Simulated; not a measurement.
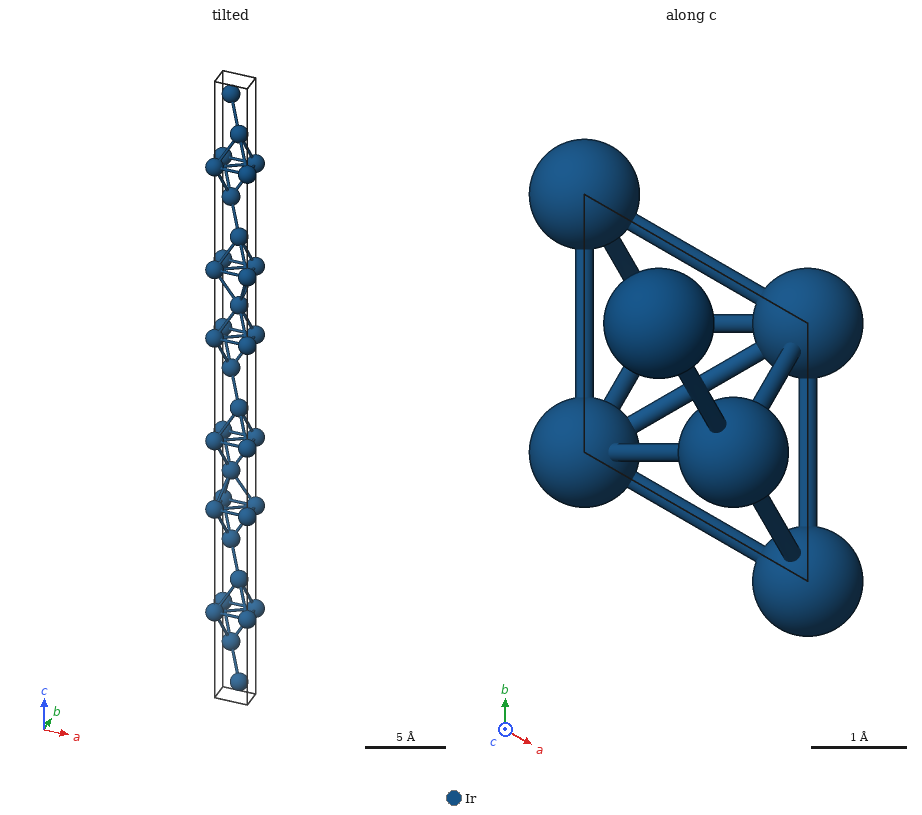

Shown here is a ball-and-stick view of the crystal, taken slightly off an axis and along the c axis. Atoms at the boundary of the conventional unit cell (the box) are drawn once for each face, edge or corner they touch.

### How many atoms count towards one cell?

18 (iridium), counting shared atoms by their share.

### Lattice type?

Rhombohedral (trigonal R) lattice; the crystal system is trigonal.

### Which space group does it belong to?

R-3m (No. 166), with Ir on 6c, Ir on 6c and Ir on 6c.

### Describe the connectivity.

The bonds build a three-dimensional framework.

Its origin is a structure as deposited in the Crystallography Open Database. The cell was then strained or its atoms displaced on purpose. It was run through an electronic-structure code as a DFT input.

Timing: the PBEsol single point behind this (6 atoms in its input) took 55 s of wall time on 2 threads of Arm Neoverse V2, with a peak memory of 1.5 GiB. The host was shared with other jobs. The program was a development build.
